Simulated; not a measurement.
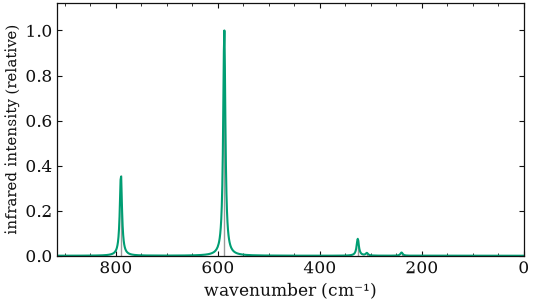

Calculation: perturbation theory at the zone centre of a relaxed insulator, optical modes (intensities summed over a level), dielectric tensors and Born charges, a negative frequency is imaginary, spin-unpolarised plane waves. Level: PBEsol.

periodic directions 3; potentials PAW; wave cutoff 420 eV; k mesh 4×4×6.

Starting cell:
```cif
data_structure
_symmetry_space_group_name_H-M 'P 1'
_symmetry_Int_Tables_number 1
_cell_length_a 5.3147
_cell_length_b 5.3147
_cell_length_c 3.9334
_cell_angle_alpha 90.000
_cell_angle_beta 90.000
_cell_angle_gamma 90.000
_cell_volume 111.10
loop_
_atom_site_label
_atom_site_type_symbol
_atom_site_fract_x
_atom_site_fract_y
_atom_site_fract_z
_atom_site_occupancy
W1 W 0.50000 0.00000 0.93556 1
W2 W 0.00000 0.50000 0.06444 1
O1 O 0.25000 0.75000 0.00000 1
O2 O 0.75000 0.75000 0.00000 1
O3 O 0.75000 0.25000 0.00000 1
O4 O 0.25000 0.25000 0.00000 1
O5 O 0.50000 0.00000 0.48947 1
O6 O 0.00000 0.50000 0.51053 1
```

Figure. Infrared spectrum of the zone-centre phonons for WO₃, space group P4/nmm (No. 129). Lines are broadened by Lorentzians of 5.2 cm⁻¹ full width; the spectrum is scaled to its strongest line. These are zero-field (TO) frequencies; inactive modes don't show. Modes with imaginary frequency are left out of the spectrum.

Three modes are imaginary, the softest at 194.2i cm⁻¹, so the structure is dynamically unstable. The strongest infrared line is at 587.4 cm⁻¹, followed by 790.1 (36 % of it) and 325.7 (7 % of it).

Caveats: response not fully shown to be converged on the k mesh.

Input of the run:
```
crystal:
  lattice:
    - [5.3146782383, 0.0, 0.0]
    - [0.0, 5.3146782383, 0.0]
    - [0.0, 0.0, 3.9333654314]
  atoms:
    - { symbol: W, position: [0.5, 0.0, 0.935558667] }
    - { symbol: W, position: [0.0, 0.5, 0.064441333] }
    - { symbol: O, position: [0.25, 0.75, 0.0] }
    - { symbol: O, position: [0.75, 0.75, 0.0] }
    - { symbol: O, position: [0.75, 0.25, 0.0] }
    - { symbol: O, position: [0.25, 0.25, 0.0] }
    - { symbol: O, position: [0.5, 0.0, 0.4894707143] }
    - { symbol: O, position: [0.0, 0.5, 0.5105292857] }
kpoints:
  mp_grid: { grid: [4, 4, 6] }
hamiltonian:
  xc: pbesol
scf:
  occupations: { method: fixed }
phonons:
  method: dfpt
  dielectric: true
  qpoints: [[0, 0, 0]]
  rigid_motions: translations
```

Launched with:
```bash
dft run input.yaml --threads 4 --pin off --max-ram 7372MiB --backend cpu --events-out ev --progress --plain --runs-dir out
```

The PBEsol phonon run behind this needed 3.1 min on 4 threads of Arm Neoverse N1, with a peak memory of 1.3 GiB. The host was shared, and the program was a development build.
